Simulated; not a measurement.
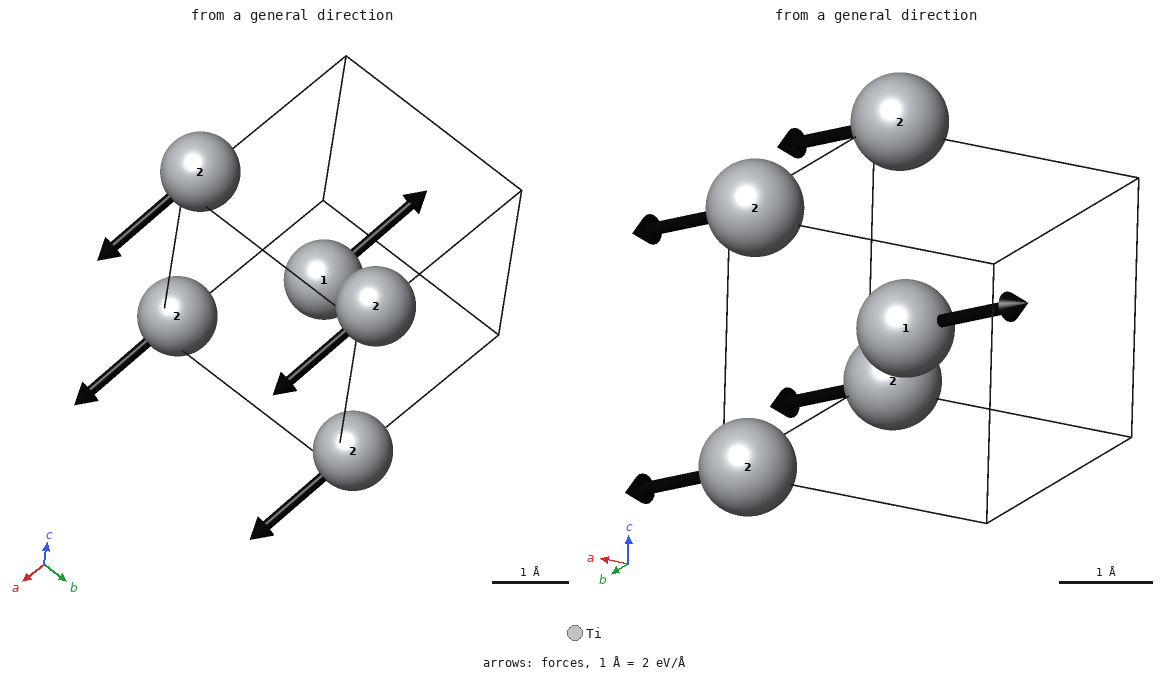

The image is a spheres-only drawing of a crystal, viewed from two general directions. Thin lines show the simulation cell, with boundary atoms drawn in all their periodic places. The arrows are the computed forces on the atoms.

System: Ti. All computed values are from DFT PBEsol, scalar-relativistic, plane waves, PAW. Settings: 420 eV cutoff, k-points on a 10×10×10 grid, Gaussian smearing of 0.15 eV, no spin polarisation.

**Are the forces small enough to call this converged?**

No. The atoms still feel forces of up to about 2.6 eV/Å, far above a usual threshold of 0.01 to 0.03 eV/Å.

**Where does the largest force act?**

Ti1 and Ti2, about 2.6 eV/Å.

Its origin is a measured structure from the Crystallography Open Database. The cell was then strained or its atoms displaced on purpose. It went into a calculation with the program.

Time and hardware: the PBEsol single point behind this (2 atoms in its input) took 8.7 s of wall time on 2 threads of Arm Neoverse V2, with a peak memory of 0.48 GiB. The host was shared, and the program was a development build.
